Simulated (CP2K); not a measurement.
System: SbSI, space group Pnma (No. 62), 12 atoms in the cell.

```cif
data_structure
_symmetry_space_group_name_H-M 'Pnma'
_symmetry_Int_Tables_number 62
_cell_length_a 8.4900
_cell_length_b 4.1600
_cell_length_c 10.1000
_cell_angle_alpha 90.000
_cell_angle_beta 90.000
_cell_angle_gamma 90.000
_cell_volume 356.72
loop_
_atom_site_label
_atom_site_type_symbol
_atom_site_symmetry_multiplicity
_atom_site_Wyckoff_symbol
_atom_site_fract_x
_atom_site_fract_y
_atom_site_fract_z
_atom_site_occupancy
I1 I 4 c 0.98500 0.75000 0.67500 1
Sb1 Sb 4 c 0.38200 0.75000 0.37000 1
S1 S 4 c 0.66500 0.75000 0.44000 1
```

Level of theory: LDA, GTH_POTENTIALS I GTH-PADE-q7, Sb GTH-PADE-q5, S GTH-PADE-q6; TZVP-MOLOPT-PBE-GTH basis, no spin polarisation, no spin-orbit coupling, 3×7×3 k mesh; code CP2K.

Predict the main features of the band structure. The path is Γ–X–S–Y–Γ–Z–U–R–T–Z|Y–T|U–X|S–R.

A semiconductor. The gap along this path is 1.46 eV and indirect, from the valence-band top at U to the conduction-band bottom at T; the smallest direct gap is 1.60 eV, between T and Z. At Y the top valence band lies only 0.02 eV lower. Two bands meet at the valence-band top at U: it is doubly degenerate (spin aside). The top valence band spans 0.8 eV and the lowest conduction band 1.2 eV. The direct gaps are 2.09 eV at U, 3.40 eV at S and 1.97 eV at Y.

The basis of atomic orbitals isn't converged, which shifts gaps and empty levels. Spin-orbit coupling is left out, which matters for I and Sb. LDA, GGA and most meta-GGA functionals understate gaps. In reduced coordinates of the cell that was run, X is (0, −0.5, 0), S is (−0.5, −0.5, 0), Y is (−0.5, 0, 0), Z is (0, 0, −0.5), U is (0, −0.5, −0.5), R is (−0.5, −0.5, −0.5) and T is (−0.5, 0, −0.5).

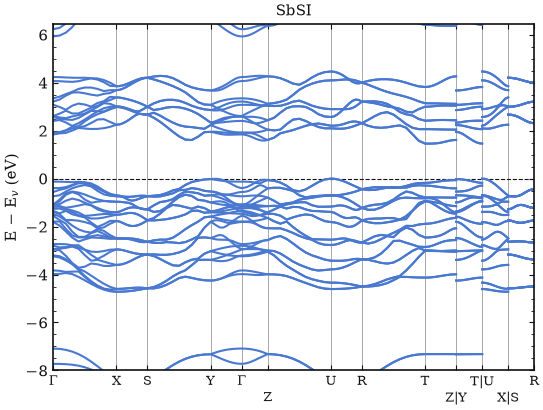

Band structure. Energies are counted from the top of the valence band.

Timing: the LDA band structure behind this (12 atoms in its input) took 11 s on 8 MPI ranks of Arm Neoverse V1. The command was `OMP_NUM_THREADS=1 mpirun -n 8 cp2k.psmp -i sbsi_bands.inp -o sbsi_bands.out`. The host was shared, so the time is rough.
